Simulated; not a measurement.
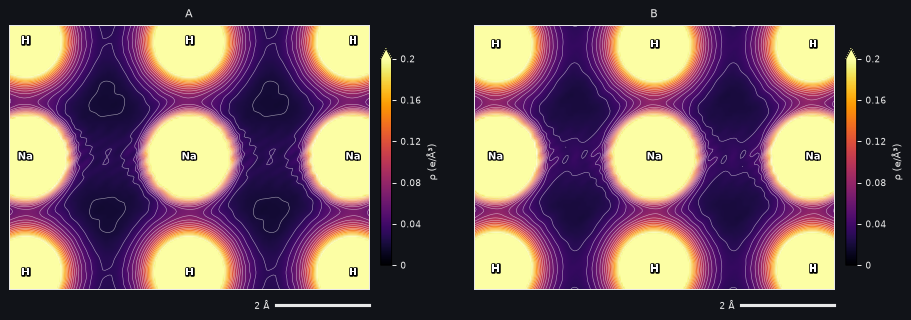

NaH. The valence pseudo-density of two cells that differ in size, on the (011̄) plane of each (indices in the axes of the calculation cell), at one length scale and on one colour scale: A has 15.5 Å³ an atom and B 14.1.

Method: DFT PBE, scalar-relativistic, plane waves, PAW.

In a PAW calculation such maps are meaningful between the atoms, not at the nuclei.

Question: What changes from the larger cell to the smaller?

Answer: From the larger cell to the smaller, the shortest Na–H contact goes from 2.49 to 2.42 Å, and the density at its midpoint from 0.07 to 0.08 e/Å³; the pressure goes from −1.9 to 0.0 GPa; the Kohn–Sham gap goes from 3.6 eV to 3.8 eV.

Cost: of two timed runs behind this (PBE single point; inputs of 2 atoms), the shorter took 0.53 s of wall time and the longer 7 s, on one thread (processor not recorded). The program was a development build.
